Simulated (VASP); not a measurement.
Consider LaAlO3.

```yaml
crystal:
  lattice:
    - [5.38641, 0.00000, 0.00000]
    - [-2.69320, 4.66477, 0.00000]
    - [0.00000, 0.00000, 13.19070]
  atoms:
    - { symbol: La, position: [0.66667, 0.33333, 0.08333] }
    - { symbol: La, position: [0.33333, 0.66667, 0.41667] }
    - { symbol: La, position: [0.00000, 0.00000, 0.75000] }
    - { symbol: La, position: [0.00000, 0.00000, 0.25000] }
    - { symbol: La, position: [0.66667, 0.33333, 0.58333] }
    - { symbol: La, position: [0.33333, 0.66667, 0.91667] }
    - { symbol: Al, position: [0.33333, 0.66667, 0.16667] }
    - { symbol: Al, position: [0.00000, 0.00000, 0.50000] }
    - { symbol: Al, position: [0.66667, 0.33333, 0.83333] }
    - { symbol: Al, position: [0.00000, 0.00000, 0.00000] }
    - { symbol: Al, position: [0.66667, 0.33333, 0.33333] }
    - { symbol: Al, position: [0.33333, 0.66667, 0.66667] }
    - { symbol: O, position: [0.17827, 0.84493, 0.08333] }
    - { symbol: O, position: [0.84493, 0.17827, 0.41667] }
    - { symbol: O, position: [0.51160, 0.51160, 0.75000] }
    - { symbol: O, position: [0.66667, 0.82173, 0.08333] }
    - { symbol: O, position: [0.33333, 0.15507, 0.41667] }
    - { symbol: O, position: [0.00000, 0.48840, 0.75000] }
    - { symbol: O, position: [0.15507, 0.33333, 0.08333] }
    - { symbol: O, position: [0.82173, 0.66667, 0.41667] }
    - { symbol: O, position: [0.48840, 0.00000, 0.75000] }
    - { symbol: O, position: [0.48840, 0.48840, 0.25000] }
    - { symbol: O, position: [0.15507, 0.82173, 0.58333] }
    - { symbol: O, position: [0.82173, 0.15507, 0.91667] }
    - { symbol: O, position: [0.00000, 0.51160, 0.25000] }
    - { symbol: O, position: [0.66667, 0.84493, 0.58333] }
    - { symbol: O, position: [0.33333, 0.17827, 0.91667] }
    - { symbol: O, position: [0.51160, 0.00000, 0.25000] }
    - { symbol: O, position: [0.17827, 0.33333, 0.58333] }
    - { symbol: O, position: [0.84493, 0.66667, 0.91667] }
```

Space group R-3c; computed pressure about −6 GPa in this cell.

Theory: VASP Kohn-Sham DFT of a periodic cell, PBEsol, VASP PAW PBE potentials, recommended (VASP).

**What can the converged valence pseudo-density and electron localisation function tell about the bonding?**

La–O (2.63 Å): ρ at the midpoint is about 0.29 e/Å³; the ELF is about 0.15 at the midpoint: a closed-shell, largely ionic contact.
La–O (2.76 Å): ρ at the midpoint is about 0.22 e/Å³; the ELF is about 0.10 at the midpoint: a closed-shell, largely ionic contact.

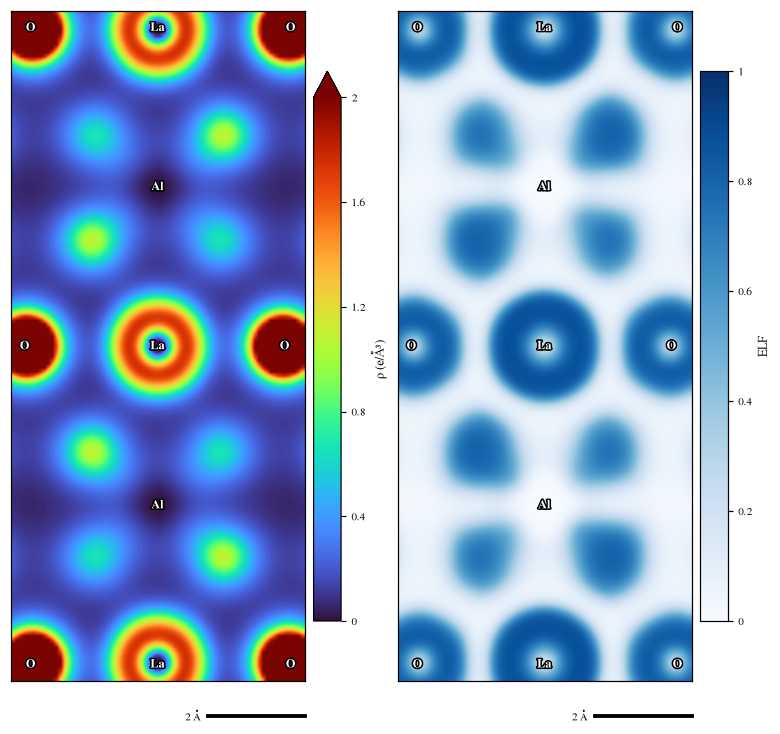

Computed valence pseudo-density and electron localisation function on the (010) plane of the conventional cell, in this order. Atoms just off the plane (O, 0.7 Å away) can leave unmarked features too.

Core electrons are frozen (PAW), and the valence fields are smoothed inside the atomic spheres.

The VASP run behind this (10 atoms in its input) took 2.1 min on one MPI rank of AMD EPYC 7R13 (Zen 3). The command was `mpirun -np 1 vasp_std > vasp.out`. The host was shared, so the time is rough.
